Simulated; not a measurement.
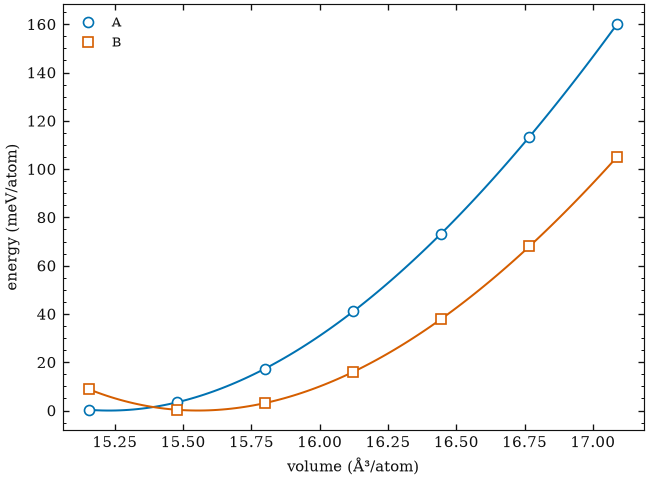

The figure compares two calculations of the energy against volume, each curve from its own zero. The first is for TaRu, space group Cmmm (No. 65).

The cell holds 2 atoms.

Computed with an electronic-structure code: plane-wave DFT, no spin polarisation; energies at scaled volumes of the given cell, shape and fractions fixed, counted from the fit's minimum, third-order Birch-Murnaghan fit. Level: LDA.

| setting | value |
| --- | --- |
| k mesh | 10×10×7 |
| occupations | Fermi–Dirac |
| smearing width | 0.05 eV |
| potentials | built-in PAW |
| wave cutoff | 420 eV |
| density cutoff | 1680 eV |

In the second, the level changes from LDA to PBEsol.

Which of A and B is the second calculation, and what did the change do?

B. The equilibrium volume rises from 15.23 to 15.55 Å³/atom (+2.1 %) and the bulk modulus falls from 278 to 263 GPa (−5.4 %).

For both, limits of the calculation: shape and atomic fractions are frozen while scaling, which makes layered, chain and framework solids too stiff.

V0 and the bulk modulus come from third-order Birch–Murnaghan fits.

Cost: 16 timed runs behind this (inputs of 2 atoms) took 3.1 to 72 s of wall time each (median 7.9 s), on 1 to 2 threads of Intel Xeon at 2.3 GHz or Intel Xeon at 2.5 GHz (Skylake/Cascade Lake). The hosts were shared, so the times are rough. The program was a development build.
